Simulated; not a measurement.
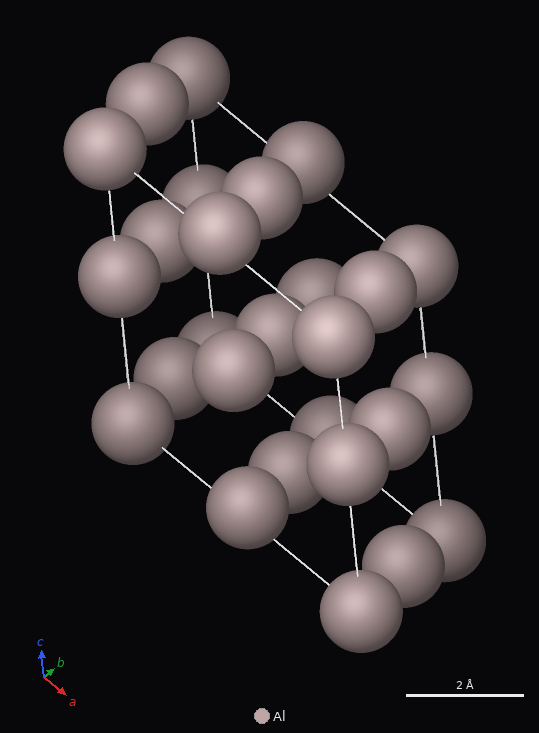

Crystal structure, spheres-only style, seen slightly off an axis. The unit cell is outlined; an atom on or near a face, edge or corner is repeated at each equivalent position.

Lattice parameters: a = 5.56 Å, b = 5.56 Å, c = 5.56 Å, α = 109.47°, β = 109.47°, γ = 109.47°.

**What is the cell content?**

8 (aluminium), counting shared atoms by their share.

**Identify the parent structure behind the distortion.**

Strictly the space group is Cm (No. 8, within 0.01 Å). It is a distorted form of a body-centred cubic structure, space group Im-3m (No. 229) within 0.45 Å: body-centred cubic (W type).

Origin of the cell: a structure listed in the Materials Project. The cell was then strained or its atoms displaced on purpose. It was run through an electronic-structure code as a DFT input.

At this level of theory the cell isn't at rest (force components up to 0.7 eV/Å), so its distances can differ from those at equilibrium, the more so the softer the solid.

Run time: the PBEsol single point behind this (8 atoms in its input) needed 67 s (wall time) on 2 threads of Arm Neoverse V2, with a peak memory of 1.8 GiB. The host was shared, so the time is rough. The program was a development build.
